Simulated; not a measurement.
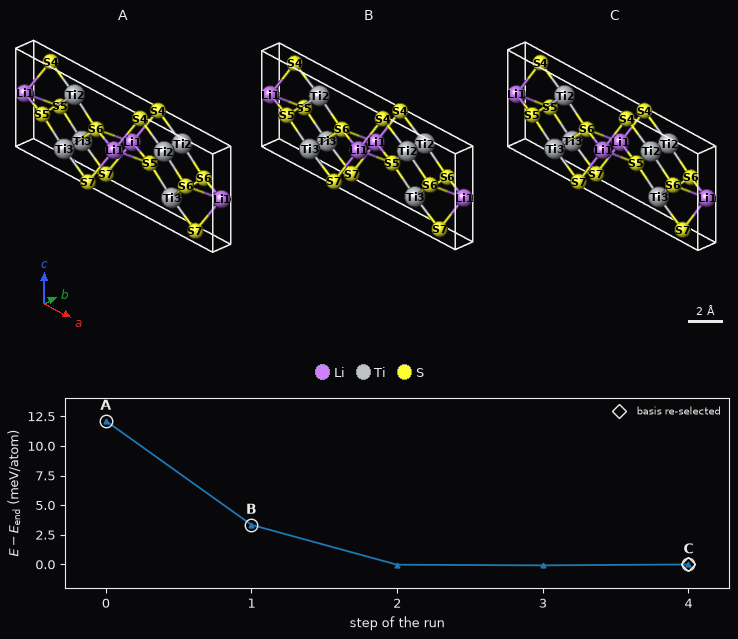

Frames of a relaxation of solid LiTi$_{2}$S$_{4}$ (set up in C2/m), marked on the history of the run. Style: ball-and-stick. Shown: the conventional cell (2 times the calculation's cell), slightly off an axis. Lengths and directions refer to the drawn axes.

Level of theory: DFT PBE+D3(BJ), scalar-relativistic, plane waves, PAW.

Input file:
```yaml
crystal:
  lattice:
    - [6.8375324157, -1.71207146, 0.0]
    - [6.8375324157, 1.71207146, 0.0]
    - [-2.516341758, 0.0, 5.3622111559]
  atoms:
    - { symbol: Li, position: [0.5, 0.5, 0.5] }
    - { symbol: Ti, position: [0.75360327, 0.75360327, 0.75953969] }
    - { symbol: Ti, position: [0.24639673, 0.24639673, 0.24046031] }
    - { symbol: S, position: [0.63246238, 0.63246238, 0.96589474] }
    - { symbol: S, position: [0.13556141, 0.13556141, 0.4731448] }
    - { symbol: S, position: [0.86443859, 0.86443859, 0.5268552] }
    - { symbol: S, position: [0.36753762, 0.36753762, 0.03410526] }
basis:
  ecutwfc: 420
kpoints:
  mp_grid: { grid: [10, 10, 6] }
hamiltonian:
  xc: pbe
  dispersion: d3bj
scf:
  occupations: { method: gaussian, width: 0.1 }
output:
  forces: true
  stress: true
  eigenvalues: true
  write_density: true
  write_potential: true
  elf: true
  volumetric_format: npy
relax:
  adjacent_minimum: "off"
  f_tol: 0.02
  max_steps: 70
  cell: { stress_tol: 0.1 }
```

Run as
```bash
dft run input.yaml --threads 2 --pin off --max-ram 5120MiB --backend cpu --events-out ev --progress --plain --runs-dir out
```

Question: Describe the path.

Answer: The energy falls by 12.1 meV per atom in 3 accepted moves (4 points after the start). Largest force component: 0.11 eV/Å at the start, 0.018 eV/Å at the end. Pressure: −2.65 GPa at the start and 0.00 GPa at the end. At 1 point the geometry stayed and the basis and grid were re-selected for the new cell (energy shift of 0.1 meV per atom at most each time). The largest moves relative to the cell, 0.072 Å, are those of S4 and S7. S7 goes along [2 0 1]. By element the largest moves are S 0.072 Å, Ti 0.011 Å. Li stays in place. The volume changes by −6.6 %, with a 13.675 → 13.260 Å (−3.0 %), b 3.424 → 3.367 Å (−1.7 %), c 5.923 → 5.827 Å (−1.6 %), β 115.1° → 115.6°. Among the contacts that change: Li1–S5 2.578 → 2.482 Å, Li1–S4 2.579 → 2.485 Å, Ti2–S6 2.444 → 2.423 Å, Ti2–S5 2.467 → 2.451 Å. Among the angles between lasting bonds that change: S4–Li1–S6 97.5° → 94.5°, S4–Li1–S5 82.5° → 85.5°, Li1–S6–Li1 83.2° → 85.4°. The space group stays C2/m (No. 12). Energy changes below include the shifts from bases selected anew. From step 0 to 1: S atoms move most (0.08 Å), volume −6.5 %, energy −8.8 meV per atom. From step 1 to 4: energy −3.3 meV per atom.

```csv
step,"E − E(0), meV/atom","largest force component, eV/Å","pressure, GPa","volume, Å³/atom",note
0,0.00,0.1130,-2.65,17.935,
1,-8.78,0.2434,-0.33,16.762,
2,-12.14,0.0228,-0.09,16.792,
3,-12.20,0.0175,-0.01,16.760,
4,-12.12,0.0175,0.00,16.760,"same geometry, new basis"
```

Cost: the PBE+D3(BJ) cell relaxation behind this (7 atoms in its input) took 86 s of wall time on 2 threads of AMD EPYC 7B13 (Zen 3), with a peak memory of 0.89 GiB. The host was shared with other jobs. The program was a development build.
